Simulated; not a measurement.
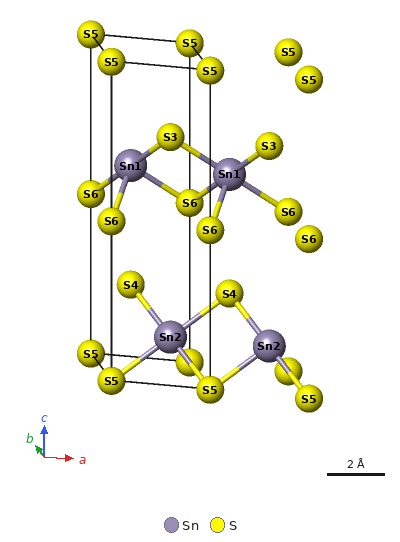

**Figure 1.** The structure as given in the input (ball-and-stick view of the cell of the calculation, repeated 2 × 1 × 1, seen slightly off an axis; atoms are numbered from 1 in the order of the input). Near neighbours in the crystal (not all of them lie inside the picture): Sn has 6 S at 2.58 Å; S has 3 Sn at 2.58 Å.

**Band-structure calculation, with input and output: SnS$_{2}$**

System: SnS$_{2}$ (P6₃mc, 6 atoms in the cell).
Method: DFT HSE06, scalar-relativistic, plane waves, PAW, no spin polarisation (unnamed code).

The structure derives from a Materials Project entry. Figures and captions count atoms from 1; the log counts them from 0 in places.

### Input
```yaml
crystal:
  lattice:
    - [3.6685057183, 0.0, 0.0]
    - [-1.8342528591, 3.177019146, 0.0]
    - [0.0, 0.0, 11.6526801173]
  atoms:
    - { symbol: Sn, position: [0.3333333333, 0.6666666667, 0.6250803638] }
    - { symbol: Sn, position: [0.6666666667, 0.3333333333, 0.1250803638] }
    - { symbol: S, position: [0.6666666667, 0.3333333333, 0.7518804116] }
    - { symbol: S, position: [0.3333333333, 0.6666666667, 0.2518804116] }
    - { symbol: S, position: [0.0, 0.0, -0.0019587755] }
    - { symbol: S, position: [0.0, 0.0, 0.4980412245] }
basis:
  ecutwfc: 420
kpoints:
  mp_grid: { grid: [6, 6, 2] }
  band_path:
    path:
      - [[0.0, 0.0, 0.0], [0.5, 0.0, 0.0], [0.33333333, 0.33333333, 0.0], [0.0, 0.0, 0.0], [0.0, 0.0, 0.5], [0.5, 0.0, 0.5], [0.33333333, 0.33333333, 0.5], [0.0, 0.0, 0.5]]
      - [[0.5, 0.0, 0.5], [0.5, 0.0, 0.0]]
      - [[0.33333333, 0.33333333, 0.5], [0.33333333, 0.33333333, 0.0]]
    npoints: 4
hamiltonian:
  xc: hse06
scf:
  occupations: { method: gaussian, width: 0.02 }
output:
  forces: true
  stress: true
  eigenvalues: true
  populations: true
  dos: { projected: true, de: 0.02 }
  bader: false
  write_density: true
  write_potential: true
  elf: true
  volumetric_format: npy
```

Launched with:
```bash
dft run input.yaml --threads 2 --pin off --max-ram 5120MiB --backend cpu --events-out ev --progress --plain --runs-dir out
```

### Output
```
Warning: output.stress: scf.convergence.dr2_threshold = 1e-7 eV (the SCF's general default) is looser than the 6e-10 eV advised for a printed stress (1e-10 eV for each atom of the cell: 6). What an SCF threshold leaves in a stress goes as its square root, and in the free energy as the threshold itself, and one threshold admits the most on a small cell: of the crystals measured, under no hybrid functional and no lock of the moments, on runs that ended without the residual-converged pass, on stresses that held no estimate of that error, the worst erred by over 100 MPa in a component at 1e-7 eV an atom and by under 5 at 1e-10. Set scf.convergence.dr2_threshold to 6e-10 eV or tighter. The threshold is an SCF's pass mark: one that does not reach it within its budget of iterations ends unconverged, or closes short of it on a stop that the run arms, and scf.convergence.dr2_threshold's page says what that costs each kind of run
Warning: output.stress: scf.exx.energy_threshold = 1e-6 eV is looser than the 6e-8 eV advised for a stress under a hybrid functional (1e-8 eV for each atom of the cell: 6). Every SCF of the exchange loop can meet its threshold on dr2 while the loop round them stops early: no threshold on dr2 bounds what that leaves in the stress. Set scf.exx.energy_threshold to 6e-8 eV or tighter. The threshold is the loop's pass mark: a loop that does not reach it within its budget of cycles ends unconverged, and scf.exx.energy_threshold's page has the law
Engine: dft, aarch64-unknown-linux-gnu
Pseudopotentials: kind: paw
Pseudopotential: Sn, paw, valence charge 14, recommended cutoff 420 eV (normal), Sn.paw
Pseudopotential: S, paw, valence charge 6, recommended cutoff 420 eV (normal), S.paw
Functional definition: HSE06
  parameter a = 0.25
  parameter omega = 0.11/bohr
  exchange = pbe_x - a*pbe_x_sr(omega) + a*exact_x_sr(omega)
  correlation = pbe_c
Crystal: 6 atoms, lattice volume = 135.811 Å³
Basis set: ecut = 420 eV, 2643 PW (Γ), exchange–correlation on 50×50×160 points (8 copies of the dense FFT grid, shifted against one another)
Bands: 32, of which v1, the nominal top of the filled ones, is band 26 counted from 1 (25 counted from 0)
Symmetry: 12 space group operations
Space group: P63mc (ITA 186), of the structure as read, at distance tolerance 5.1e-5 Å
k-points: 14 of 72
Non-local potential: Sn, projectors of the file, l = 0: 2, l = 1: 2, l = 2: 2, l = 3: 2
Non-local potential: S, projectors of the file, l = 0: 2, l = 1: 2, l = 2: 2
PAW form: soft (Blöchl's): semilocal exchange-correlation on the pseudo side does not see the compensation charge
PAW frozen core: Sn, regenerated for the run's functional, and the local potential with it (the file was generated under x = pbe(κ = 0.804, μ = 0.2195149727645171), c = pbe(β = 0.06672455060314922))
PAW frozen core: S, regenerated for the run's functional, and the local potential with it (the file was generated under x = pbe(κ = 0.804, μ = 0.2195149727645171), c = pbe(β = 0.06672455060314922))
PAW one-centre angular grid: Sn, 590 points (default); XC on 64 Gauss nodes
PAW one-centre angular grid: S, 110 points (default); XC on 64 Gauss nodes
Initial density: superposition of atomic densities (neutral atoms: chi_scale 0, normalization atom), corrected by the library's trained network
Initial wavefunctions: pseudopotential atomic-orbital guess
Functional: x = pbe(κ = 0.804, μ = 0.2195149727645171), c = pbe(β = 0.06672455060314922), warm-up for x = pbe(κ = 0.804, μ = 0.2195149727645171) + 0.25 (exact − pbe) at short range (hse, ω = 0.20786987370883472 Å⁻¹), c = pbe(β = 0.06672455060314922); HSE06 as pw.x's `hse` composes it (authors' and Libxc's form: `xc: wpbeh`)
SCF iter   1: F=—  HF=-15658.816301 eV  |F-HF|=—  |Δ(HF+E_count)|=         —  Δρ=1.43e-3  dr2=3.11e-3  ethr=1.77e-3  ⟨swp⟩=10.7  Hψ=2077  notcnv=1
preconditioner: auto → none  [insulator: Δε(μ)=1.076 eV  Ē_g=15.527 eV  σ=0.020 eV  W_gap=1.00  n_scr=38 (ndim 8)  ℏωp=23.0 eV  f_vac=0.021  D(μ)=0.00/eV (n_scr^D=0)]
SCF iter   2: F=—  HF=-15658.817378 eV  |F-HF|=—  |Δ(HF+E_count)|=   1.08e-3  Δρ=6.60e-4  dr2=8.47e-4  ethr=5.99e-6  ⟨swp⟩=6.2  Hψ=1609  notcnv=0  defer=25
SCF iter   3: F=—  HF=-15658.817395 eV  |F-HF|=—  |Δ(HF+E_count)|=   1.61e-5  Δρ=4.08e-4  dr2=1.45e-4  ethr=1.63e-6  ⟨swp⟩=5.0  Hψ=1102  notcnv=0  defer=9
SCF iter   4: F=-15658.817542 eV  HF=-15658.817522 eV  |F-HF|=1.98e-5  |Δ(HF+E_count)|=   1.27e-4  Δρ=1.46e-4  dr2=1.69e-5  ethr=2.78e-7  ⟨swp⟩=3.1  Hψ=964  notcnv=0  defer=3
SCF 1 stopped early in 4 iterations: F = -15658.817542 eV  dr2 = 1.69e-5
  greatest PAW one-centre occupation: 0.993 electrons in one spin orbital (limit 2), on the Sn atom at site 1 (counted from 0), in its partial waves of l = 2
Initial density: handed on by an earlier stage of this run
Initial wavefunctions: those handed on with the density
Functional: x = pbe(κ = 0.804, μ = 0.2195149727645171) + 0.25 (exact − pbe) at short range (hse, ω = 0.20786987370883472 Å⁻¹), c = pbe(β = 0.06672455060314922); HSE06 as pw.x's `hse` composes it (authors' and Libxc's form: `xc: wpbeh`)
Exchange kernel: α = 0.2500, screened, ω = 0.2079 Å⁻¹, Wigner–Seitz truncation, v(0) = 1046.3551 eV·Å³, q-mesh 6×6×2, nearest image of the exchange supercell L = 22.01 Å, pair-density grid 18×18×50, without the augmentation charges, whose exchange is taken in its separable form by FFT convolution over the k-point mesh (sized by the pseudopotential files, 24×24×80 at the most), smooth part of the exact exchange by density-matrix convolution
Frozen-core exchange: fock
SCF iter   1: F=—  HF=-15669.253023 eV  |F-HF|=—  |Δ(HF+E_count)|=         —  Δρ=6.10e-3  dr2=3.71e-2  ethr=3.25e-7  ⟨swp⟩=11.0  Hψ=2729  notcnv=0
preconditioner: auto → none  [insulator: Δε(μ)=1.905 eV  Ē_g=17.530 eV  σ=0.020 eV  W_gap=1.00  n_scr=38 (ndim 8)  ℏωp=23.0 eV  f_vac=0.022  D(μ)=0.00/eV (n_scr^D=0)]
SCF iter   2: F=—  HF=-15669.243756 eV  |F-HF|=—  |Δ(HF+E_count)|=   9.27e-3  Δρ=2.70e-3  dr2=8.95e-3  ethr=3.25e-7  ⟨swp⟩=5.9  Hψ=1850  notcnv=0
SCF iter   3: F=—  HF=-15669.261565 eV  |F-HF|=—  |Δ(HF+E_count)|=   1.78e-2  Δρ=1.80e-3  dr2=4.24e-3  ethr=3.25e-7  ⟨swp⟩=5.5  Hψ=1899  notcnv=0
SCF iter   4: F=—  HF=-15669.260407 eV  |F-HF|=—  |Δ(HF+E_count)|=   1.16e-3  Δρ=2.43e-4  dr2=1.65e-4  ethr=3.25e-7  ⟨swp⟩=5.0  Hψ=1406  notcnv=0
SCF iter   5: F=—  HF=-15669.260853 eV  |F-HF|=—  |Δ(HF+E_count)|=   4.46e-4  Δρ=1.87e-4  dr2=8.95e-5  ethr=1.57e-7  ⟨swp⟩=4.1  Hψ=1236  notcnv=0
iter 6 solved again at ethr=1.26e-8 eV; its pass at ethr=1.57e-7 eV (dr2=6.55e-6 eV) is discarded
SCF iter   6: F=-15669.260826 eV  HF=-15669.260831 eV  |F-HF|=5.34e-6  |Δ(HF+E_count)|=   2.18e-5  Δρ=4.29e-5  dr2=7.44e-6  ethr=1.26e-8  ⟨swp⟩=2.9  Hψ=1940  notcnv=0
SCF 2 stopped early in 6 iterations: F = -15669.260826 eV  dr2 = 7.44e-6
  Residual-converged pass: ⟨swp⟩=4.4  Hψ=1354  notcnv=0  max |occ|·‖R‖ = 6.5e-6 eV (tolerance 6.7e-6 eV)  dr2=7.90e-6  dr2_onsite=7.79e-8  max |Δocc| = 0.0e0
  greatest PAW one-centre occupation: 0.993 electrons in one spin orbital (limit 2), on the Sn atom at site 0 (counted from 0), in its partial waves of l = 2
hybrid outer 1: dexx = +2.154e-2 eV, tail = 1.05e-4 eV
Exchange kernel: α = 0.2500, screened, ω = 0.2079 Å⁻¹, Wigner–Seitz truncation, v(0) = 1046.3551 eV·Å³, q-mesh 6×6×2, nearest image of the exchange supercell L = 22.01 Å, pair-density grid 18×18×50, without the augmentation charges, whose exchange is taken in its separable form by FFT convolution over the k-point mesh (sized by the pseudopotential files, 24×24×80 at the most), smooth part of the exact exchange by density-matrix convolution
Frozen-core exchange: fock
SCF iter   1: F=—  HF=-15669.260370 eV  |F-HF|=—  |Δ(HF+E_count)|=         —  Δρ=2.82e-5  dr2=3.76e-6  ethr=1.01e-6  ⟨swp⟩=5.8  Hψ=1043  notcnv=0
preconditioner: auto → none  [insulator: Δε(μ)=1.932 eV  Ē_g=17.576 eV  σ=0.020 eV  W_gap=1.00  n_scr=38 (ndim 8)  ℏωp=23.0 eV  f_vac=0.022  D(μ)=0.00/eV (n_scr^D=0)]
SCF iter   2: F=—  HF=-15669.260372 eV  |F-HF|=—  |Δ(HF+E_count)|=   1.51e-6  Δρ=1.56e-5  dr2=3.49e-7  ethr=5.83e-9  ⟨swp⟩=4.7  Hψ=1279  notcnv=0
SCF iter   3: F=—  HF=-15669.260373 eV  |F-HF|=—  |Δ(HF+E_count)|=   1.11e-6  Δρ=6.65e-6  dr2=4.38e-8  ethr=4.32e-10  ⟨swp⟩=4.7  Hψ=1256  notcnv=0  defer=2
SCF iter   4: F=—  HF=-15669.260373 eV  |F-HF|=—  |Δ(HF+E_count)|=   5.66e-9  Δρ=2.21e-6  dr2=5.99e-9  ethr=7.45e-11  ⟨swp⟩=3.1  Hψ=976  notcnv=0  defer=1
SCF iter   5: F=-15669.260373 eV  HF=-15669.260373 eV  |F-HF|=1.34e-9  |Δ(HF+E_count)|=   1.89e-8  Δρ=7.87e-7  dr2=1.77e-9  ethr=8.06e-12  ⟨swp⟩=4.9  Hψ=1323  notcnv=0  defer=7
SCF 3 converged in 5 iterations: F = -15669.260373 eV  dr2 = 1.77e-9
  Residual-converged pass: ⟨swp⟩=3.0  Hψ=1044  notcnv=0  max |occ|·‖R‖ = 7.6e-7 eV (tolerance 7.7e-7 eV)  dr2=1.78e-9  dr2_onsite=4.25e-11  max |Δocc| = 0.0e0
```

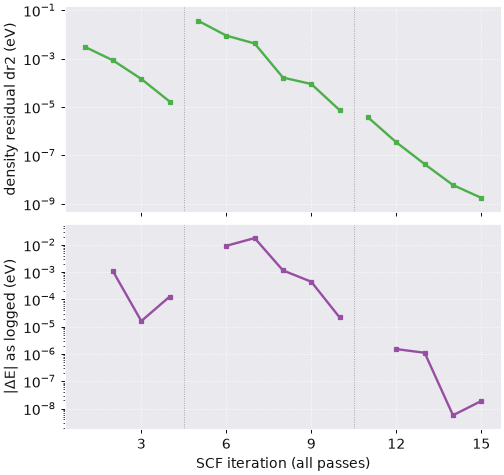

**Figure 2.** Convergence of the self-consistent field: density residual dr2 and size of the energy change against the SCF iteration. The run starts with a semilocal functional; after that each stretch between dotted lines is one SCF of the hybrid functional between two exact rebuilds of the exchange operator by the outer loop. Early passes are stopped at a loose threshold. The passes take 4, 6 and 5 iterations.

```
hybrid outer 2: dexx = +1.062e-6 eV, tail = 2.96e-8 eV, Δε = 9.14e-4 eV (about 2.71e-5 eV left of the loop's levels), ΔF = 6.74e-3 eV/Å (tail 8.89e-4)
NSCF: frozen V_eff on 39 k-points
hybrid SCF converged: 2 outer / 11 inner (+4 warm-up), last move |dexx| = 1.06e-6 eV, tail = 2.96e-8 eV
Stability not checked: this state was not tested for a lower state beside it, because the functional holds exact exchange (a hybrid, or Hartree-Fock), whose exchange loop this test does not read (fock_operator; see scf.lower_state_search)
Free energy (F): -15669.260373 eV
Frozen-core exchange: fock
Harris-Foulkes:  -15669.260373 eV  (|F-HF|=1.34e-9)
Internal energy: -15669.260373 eV  (E = F + TS)
E sigma→0 (E₀):  -15669.260373 eV
Fermi energy:    6.936866 eV
--- Per-component energies (eV) ---
  E_band       = -321.721510
  E_kinetic    = 797.807543
  E_local      = -3096.893561  (includes V_loc(G=0)·N_el)
  E_nonlocal   = 51.940985
  E_hartree    = 1649.689727
  E_xc         = -908.854511
  E_vxc        = -430.526919  (∫ρ·V_xc dr)
  E_exx        = -118.129022  (= α·E_x^exact, valence–valence)
  E_paw        = -10821.085532  (= ΣΔE_a)
  E_vpaw       = -707.171463  (= ΣTr[D̂ρ^β])
  E_aug_tail   = 0.000005  (compensation charges beyond the density's cutoff)
  E_ewald      = -3223.880359
  E_core_change = 0.144352  (= ΣΔE_core)
  E_smearing   = -0.000000  (= −TS)
  E_closure    = 0.000001  (closes the sum)
  Σ components = -15669.260373   (vs F -15669.260373, Δ=0.00e0)
--- Forces (eV/Å), atoms counted from 1 ---
  atom   1  Sn    -0.00000000     0.00000000    -0.00875933
  atom   2  Sn     0.00000000    -0.00000000    -0.00875933
  atom   3  S      0.00000000     0.00000000    -0.50965304
  atom   4  S      0.00000000    -0.00000000    -0.50965304
  atom   5  S     -0.00000000     0.00000000     0.51844892
  atom   6  S      0.00000000    -0.00000000     0.51844892
  max |Σ_I F_I| component: 7.31e-5 eV/Å
--- Stress (GPa, compression-positive) ---
       -0.830213       0.000000      -0.000000
       -0.000000      -0.830213       0.000000
       -0.000000       0.000000      -0.923307
  P = ⅓ Tr σ = -0.8612 GPa (-8.612 kbar)
--- Band table (eV; the first three rows and the last of 14) ---
  k-point 0: bands = ["-16.9937", "-16.9937", "-16.9937", "-16.9937", "-16.9266", "-16.9264", "-16.9045", "-16.9045", "-16.9045", "-16.9045", "-9.1599", "-8.9303", "-7.4240", "-6.9554", "-0.2143", "1.0914", "3.7984", "5.1218", "5.1218", "5.2760", "5.2760", "5.5434", "5.5434", "5.7213", "5.7213", "5.9708", "8.6538", "9.9558", "10.4383", "10.6078", "12.1771", "12.1771"]
  k-point 1: bands = ["-16.9938", "-16.9938", "-16.9938", "-16.9938", "-16.9265", "-16.9265", "-16.9045", "-16.9045", "-16.9045", "-16.9045", "-9.0569", "-9.0569", "-7.1825", "-7.1825", "0.3365", "0.3365", "4.8802", "4.8802", "5.1839", "5.1839", "5.1839", "5.1839", "5.6471", "5.6471", "5.6471", "5.6471", "9.4157", "9.4157", "10.5181", "10.5181", "12.2569", "12.2569"]
  k-point 2: bands = ["-17.0135", "-17.0134", "-16.9823", "-16.9822", "-16.9182", "-16.9181", "-16.9090", "-16.9089", "-16.9002", "-16.9002", "-8.8324", "-8.6072", "-7.1789", "-6.7435", "-0.1118", "0.6944", "3.2039", "3.6302", "4.0859", "4.4019", "4.5670", "4.5945", "4.7424", "5.5894", "5.8662", "5.9502", "9.5515", "9.7370", "11.3604", "11.6450", "12.5468", "12.7794"]
  k-point 13: bands = ["-17.0238", "-17.0238", "-17.0235", "-17.0235", "-16.8998", "-16.8998", "-16.8998", "-16.8998", "-16.8771", "-16.8771", "-6.5455", "-6.5455", "-6.5384", "-6.5384", "-1.6455", "-1.6455", "1.7869", "1.7869", "1.8261", "1.8261", "2.2668", "2.2668", "5.0081", "5.0081", "5.0095", "5.0095", "9.2881", "9.2881", "13.0120", "13.0120", "13.0987", "13.0987"]
--- Löwdin populations: 6 sites ---
  site symbol       q [e]
     0     Sn     13.1306
     1     Sn     13.1306
     2      S      6.3566
     3      S      6.3566
     4      S      6.3581
     5      S      6.3581
  spilling = 0.005950 (of n_electrons = 52.000000)
```

### File populations.tsv
```
# site	symbol	l	j	q
# orbitals = lowdin
# n_electrons = 52.000000
# spilling = 0.005950
0	Sn	0_5S	-	1.167369
0	Sn	1_5P	-	1.965271
0	Sn	2_4D	-	9.998002
1	Sn	0_5S	-	1.167369
1	Sn	1_5P	-	1.965271
1	Sn	2_4D	-	9.998002
2	S	0_3S	-	1.782155
2	S	1_3P	-	4.574449
3	S	0_3S	-	1.782155
3	S	1_3P	-	4.574449
4	S	0_3S	-	1.782679
4	S	1_3P	-	4.575376
5	S	0_3S	-	1.782679
5	S	1_3P	-	4.575376
```

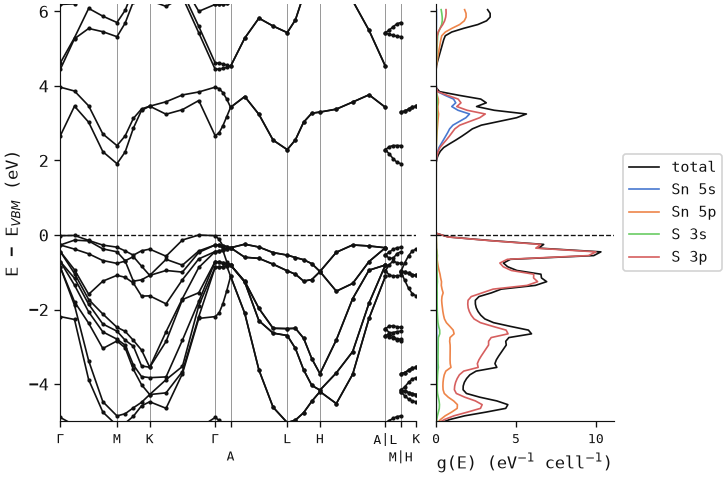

**Figure 3.** Band structure along Γ–M–K–Γ–A–L–H–A|L–M|H–K and density of states (projected on Löwdin-orthogonalised atomic shells), with energies from the valence-band top. There is a gap of 1.91 eV on this path, indirect, from between K and Γ to M.

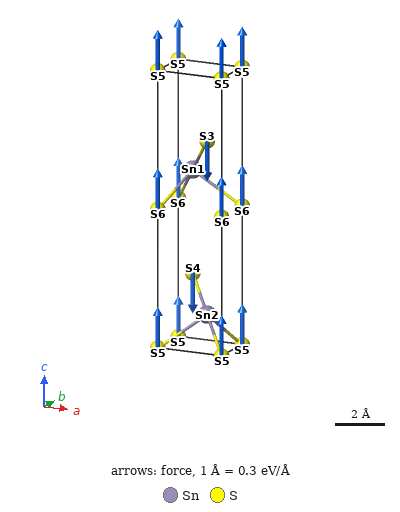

**Figure 4.** Forces on the atoms as blue arrows (ball-and-stick view of the cell of the calculation, seen slightly off an axis; atoms are numbered from 1 in the order of the input); the smallest are left out. The largest act on S5, S6 (0.52 eV/Å); S3, S4 (0.51 eV/Å). The geometry is not a stationary point of this energy.

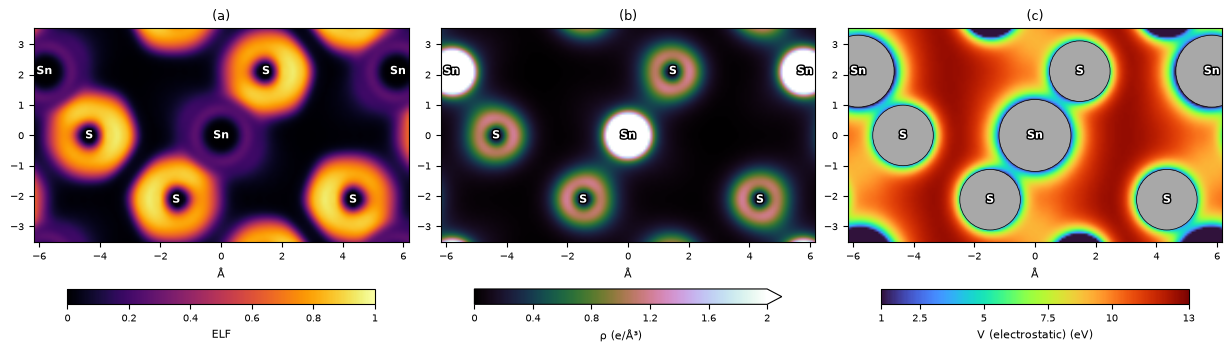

**Figure 5.** (a) ELF; (b) valence electron density; (c) electrostatic potential (local pseudopotential plus Hartree) felt by an electron on the (110) plane of the conventional cell. Grey discs, where drawn, cover atomic cores. Atoms in the plane: Sn and S. Sn–S (2.58 Å): the density is about 0.45 e/Å³ at the midpoint; the ELF is about 0.60 at the midpoint. Away from the nuclei the density in this plane falls to 0.009 e/Å³ at its lowest. Outside the cores the potential energy rises away from the atoms and is highest about 2.3 Å from the nearest atoms; outside the discs it spans about 11 eV, and its zero is arbitrary. In a PAW calculation such maps are meaningful between the atoms, not at the nuclei.

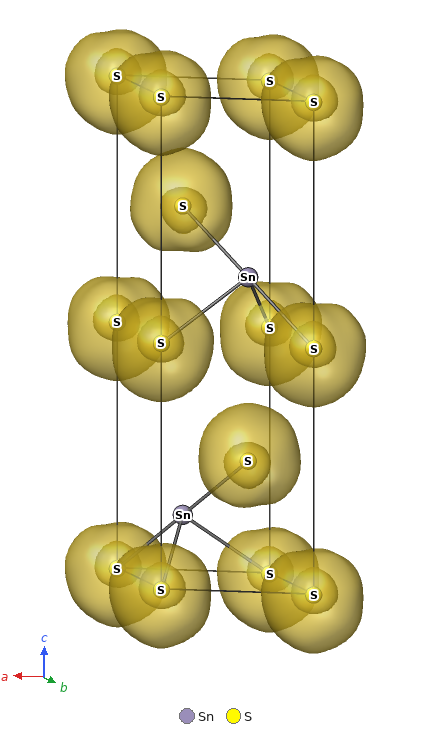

**Figure 6.** Isosurface of the ELF at 0.7 (yellow), seen at an oblique angle. Core shells and regions of very low density are left out. Sticks mark near contacts. The outline is the cell set on symmetry axes. Along the contacts the grid gives the following. Sn–S (2.58 Å): the ELF is about 0.60 at the midpoint.

### Key numbers

```tsv
quantity	value
outcome	converged
space group (tolerance 0.01 Å)	P6₃mc (186)
electrons treated	52
free energy	−15669.2604 eV
Fermi energy	6.937 eV
gap on the k-point mesh	1.93 eV
gap on the band path	1.91 eV
pressure	−0.86 GPa
largest force (length of the vector)	0.518 eV/Å
hardware	2 threads of Arm Neoverse V1, 24 GiB of memory available, shared host
wall time	12 min (CPU time 24 min)
peak memory	2.1 GiB
```

Warnings of the run: the exchange loop's threshold is looser than advised for the stress; the SCF threshold is looser than advised for the printed stress.
